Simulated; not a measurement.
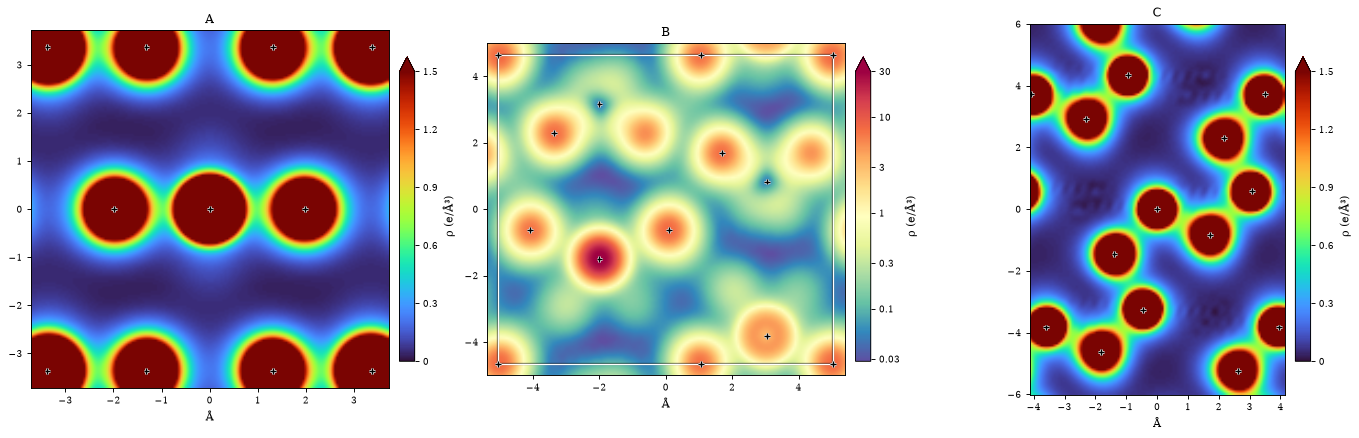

The valence pseudo-density of 3 systems, each on a plane through atoms (crosses mark nuclei in the plane).

Computed with DFT PBEsol, scalar-relativistic, plane waves, PAW.

System 1: Hf₅TaSi₆O₂₄ (cell charge +1, with a compensating background) (cell with a defect), the (110) plane of the calculation cell. 

```
Ta Hf Si O
1.0
     0.00000    6.58202    0.00000
    -6.58202    0.00000    0.00000
     3.29101   -3.29101    8.94920
Ta Hf Si O
1 5 6 24
Direct
  0.66667 0.66667 0.33333
  0.33310 0.33310 0.66621
  0.00023 0.00023 0.00046
  0.58261 0.08261 0.16522
  0.25072 0.75072 0.50145
  0.91667 0.41667 0.83333
  0.08313 0.58313 0.16625
  0.75021 0.25021 0.50042
  0.41667 0.91667 0.83333
  0.50066 0.50066 0.00132
  0.16667 0.16667 0.33333
  0.83267 0.83267 0.66534
  0.25566 0.44051 0.88103
  0.92024 0.10647 0.21293
  0.58941 0.76821 0.53641
  0.02325 0.33770 0.04649
  0.68957 0.99972 0.37913
  0.35536 0.67182 0.71073
  0.02325 0.70879 0.04649
  0.68957 0.37941 0.37913
  0.35536 0.03891 0.71073
  0.29269 0.10647 0.21293
  0.94700 0.76821 0.53641
  0.62537 0.44051 0.88103
  0.56513 0.74392 0.13025
  0.22687 0.41309 0.45373
  0.89282 0.07767 0.78564
  0.33361 0.64377 0.28754
  0.99563 0.31009 0.62017
  0.66151 0.97797 0.95594
  0.95393 0.64377 0.28754
  0.62454 0.31009 0.62017
  0.29443 0.97797 0.95594
  0.22687 0.04065 0.45373
  0.89282 0.70796 0.78564
  0.56513 0.38633 0.13025
```

System 2: VSn₇O₁₆ (cell charge +1, with a compensating background) (cell with a defect), the (001) plane of the calculation cell. The program warned that a starting moment wasn't kept; spin-polarised, but the moments vanished.

```xyz
24
Lattice="-4.7684 4.7684 0.0000 4.7684 4.7684 0.0000 0.0000 -4.7684 -6.4248" Properties=species:S:1:pos:R:3 pbc="T T T"
V     2.3842    2.3842   -1.6062
Sn   -2.3842    2.3842   -4.8414
Sn   -2.3842    2.3842   -1.6062
Sn    2.3842    2.3843   -4.7958
Sn    0.0000    4.7685   -3.1954
Sn    0.0000    4.7684   -0.0170
Sn    0.0000    0.0000   -3.1852
Sn    0.0000    0.0000   -0.0272
O     0.9820    3.7865   -1.6062
O     0.9218   -0.9218   -4.8091
O    -3.8391    3.8391   -1.6062
O     0.9218    3.8466   -4.8281
O    -0.9820    5.7504   -1.6062
O    -0.9218    0.9218   -4.8091
O    -0.9294    0.9294   -1.6062
O     3.8466    0.9218   -4.8281
O     1.5118    1.5118   -3.0400
O     1.5118    1.5118   -0.1724
O    -3.3109    1.4576   -3.2271
O     1.4576    1.4576   -6.4101
O     3.2566    3.2566   -3.0400
O     3.2566    3.2566   -0.1724
O    -1.4576    3.3109   -3.2271
O    -1.4576   -1.4576   -6.4101
```

System 3: Ga₁₈N₁₇O (cell with a defect), the (11̄0) plane of the calculation cell. Spin-polarised.

```
CELL_PARAMETERS angstrom
-4.77420 2.75639 -5.18520
4.77420 2.75639 -5.18520
0.00000 -5.51277 -5.18520
ATOMIC_POSITIONS crystal
Ga 0.06064 0.06064 0.39397
Ga 0.38870 0.05621 0.05561
Ga 0.72228 0.38870 0.38955
Ga 0.38870 0.72228 0.38955
Ga 0.05621 0.38870 0.05561
Ga 0.72228 0.05621 0.72204
Ga 0.38886 0.38886 0.72219
Ga 0.72225 0.72225 0.05558
Ga 0.05621 0.72228 0.72204
Ga 0.11658 0.77317 0.10650
Ga 0.44473 0.77786 0.77807
Ga 0.77317 0.11658 0.10650
Ga 0.44473 0.44473 0.11119
Ga 0.11135 0.11135 0.77851
Ga 0.77317 0.77317 0.44991
Ga 0.44518 0.11135 0.44468
Ga 0.77786 0.44473 0.77807
Ga 0.11135 0.44518 0.44468
O 0.93111 0.93111 0.26444
N 0.26336 0.93064 0.93063
N 0.59730 0.26336 0.26398
N 0.26336 0.59730 0.26398
N 0.93064 0.26336 0.93063
N 0.59730 0.93064 0.59670
N 0.26321 0.26321 0.59654
N 0.59698 0.59698 0.93032
N 0.93064 0.59730 0.59670
N 0.31959 0.98544 0.31877
N 0.65244 0.98540 0.98577
N 0.98544 0.31959 0.31877
N 0.65244 0.65244 0.31874
N 0.31934 0.31934 0.98573
N 0.98544 0.98544 0.65293
N 0.65240 0.31934 0.65267
N 0.98540 0.65244 0.98577
N 0.31934 0.65240 0.65267
```

> Which map belongs to which system?

Panel A is system 2, VSn₇O₁₆: the plane holds V, Sn and O. Sn–O (2.06 Å): the density is about 0.66 e/Å³ at the midpoint. Panel B is system 1, Hf₅TaSi₆O₂₄: the plane holds Ta, Hf, Si and O. Si–O (1.63 Å): ρ at the midpoint is about 1.2 e/Å³. Panel C is system 3, Ga₁₈N₁₇O: the plane holds Ga, O and N. Ga–N (1.93 Å): ρ at the midpoint is about 0.78 e/Å³.

Cost: 3 timed runs behind this (PBEsol relaxation; inputs of 24 to 36 atoms) took 13 to 28 s of wall time each, on 8 threads of AMD EPYC 9B14 (Zen 4). Launch command: `dft run input.yaml --threads 8 --pin off --max-ram 16384MiB --backend cpu --events-out ev --progress --plain --runs-dir out`. The hosts were shared, so the times are rough. The program was a development build.
